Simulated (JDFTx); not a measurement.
# Energy of PbSe along an even scaling of the cell

System: PbSe (Fm-3m, 2 atoms in the cell).
Method: Kohn-Sham DFT of a periodic cell, LDA, PseudoDojo-SR-LDA-0.4.1-standard, no spin polarisation (JDFTx 1.7.0 (patched build)).

The 7 runs differ only in the geometry, by an even scaling of the cell at fixed fractional positions. The structure derives from an entry of the Crystallography Open Database.

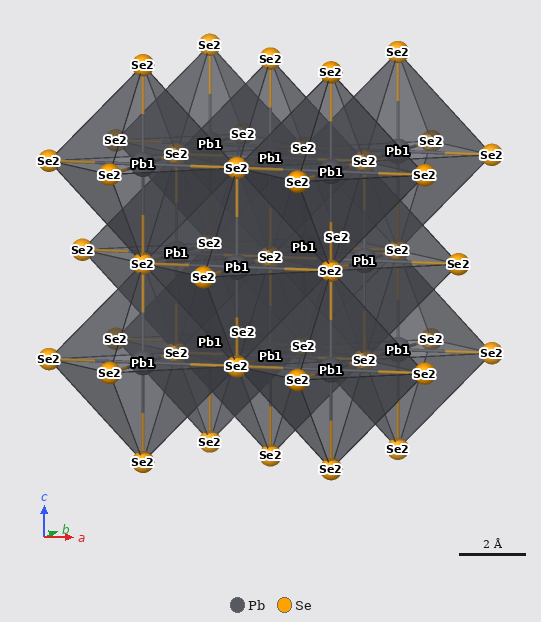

Figure 1. The structure of run 4 (polyhedral view of the cell 4 times as large as that of the calculation, set on its symmetry axes, seen slightly off an axis; polyhedra are completed across the faces of the cell; atoms are numbered from 1 in the order of the input).

## Input of run 4
```
lattice Face-Centered Cubic 11.5675805267
coords-type Lattice
ion Pb     0.0000000000     0.0000000000     0.0000000000 1
ion Se     0.5000000000     0.5000000000     0.5000000000 1

ion-species pseudo/Pb.upf
ion-species pseudo/Se.upf
elec-cutoff 43 344
elec-ex-corr lda-PW
kpoint-folding 8 8 8
elec-smearing Fermi 0.0018374661
elec-n-bands 22
electronic-SCF nIterations 100 energyDiffThreshold 1e-09
electronic-minimize nIterations 30 energyDiffThreshold 1e-7
forces-output-coords Cartesian

dump-name run.$VAR
dump End Ecomponents EigStats BandEigs Kpoints Forces Stress
```

Command:
```bash
jdftx -c 1 -i PbSe.in -o PbSe.out
```

Lattice vectors (Å) and fractional positions of run 4:
```
   0.000000    3.060650    3.060650
   3.060650    0.000000    3.060650
   3.060650    3.060650    0.000000
Pb  0.000000  0.000000  0.000000
Se  0.500000  0.500000  0.500000
```

Run 6 has the same physical settings and fractional positions; its lattice vectors (Å) are:
```
   0.000000    3.100926    3.100926
   3.100926    0.000000    3.100926
   3.100926    3.100926    0.000000
```

## Results, with one run withheld

```csv
run,volume per atom (Å³),"free energy per atom, from the lowest run given (meV)",pressure (GPa),gap on the mesh (eV)
1,26.951,2.26,1.26,0.02
2,27.524,0.00,0.00,0.06
3,28.097,2.02,−1.13,0.13
4,28.671,7.89,−2.15,0.19
5,29.244,17.22,−3.06,0.25
6,29.818,?,?,?
7,30.391,44.86,−4.62,0.36
```

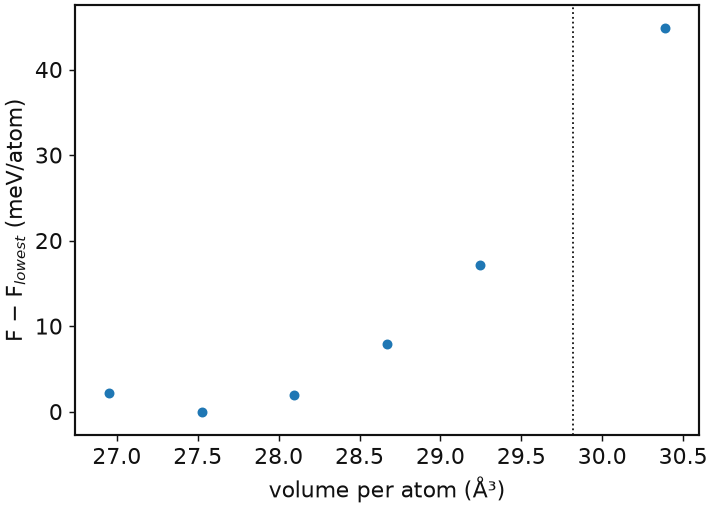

Figure 2. Free energy per atom of the runs given; the dotted line marks run 6.

Fit the runs given and predict run 6.

A cubic polynomial in V^(−2/3) (the Birch–Murnaghan form), fitted to the 6 runs given, misses them by at most 0.01 meV per atom. With x = V^(−2/3) − 0.10732 Å⁻², it reads F = 5.1284 − 4341.4 x + 9.1636e+05 x² + 8.801e+05 x³ (meV per atom). At run 6 it gives 29.66 meV per atom, and the run itself gives 29.65. The slope of the fit gives a pressure −dF/dV of −3.88 GPa there, and the run prints −3.88 GPa. The fit has its minimum at 27.530 Å³ per atom, where V d²F/dV² gives 57.4 GPa: the bulk modulus at this level, since symmetry fixes the shape and the positions. The gap on the mesh goes, without turning, from 0.02 eV in run 1 to 0.36 eV in run 7; run 6 has 0.31 eV. These are gaps of this functional on this mesh, which can miss the band edges; they aren't the measured gap.

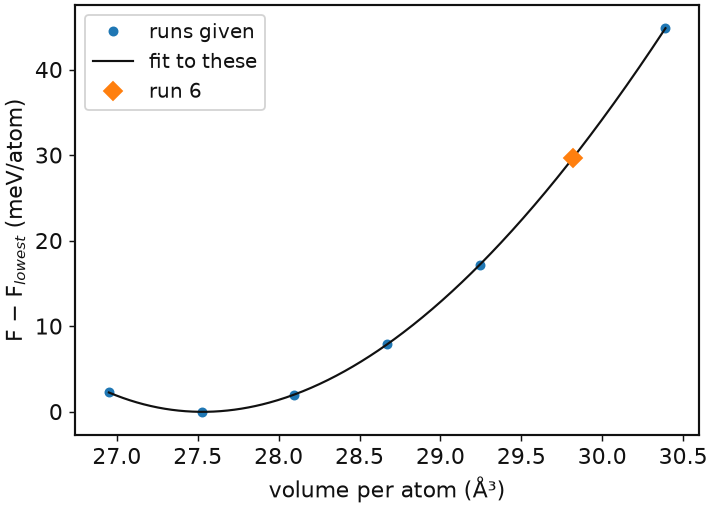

Figure 3. The fit and the withheld run.

## Some lines of the output (run 6)
```
[...]
unit cell volume = 402.44
     Etot =     -172.1552093963299512
        F =     -172.1552197319903428
	HOMO-LUMO gap: +0.011356
	Optical gap  : +0.011356 at state 4 ( [ +0.000000 +0.000000 +0.500000 ] spin 0 )
```

Notes: Spin–orbit coupling is left out, which matters for Pb.

Run times: 7 timed runs behind this (LDA equation of state; inputs of 2 atoms) needed 2.3 to 3.3 min of wall time each (median 3 min), on one thread of Arm Neoverse V1. The hosts were shared, so the times are rough.
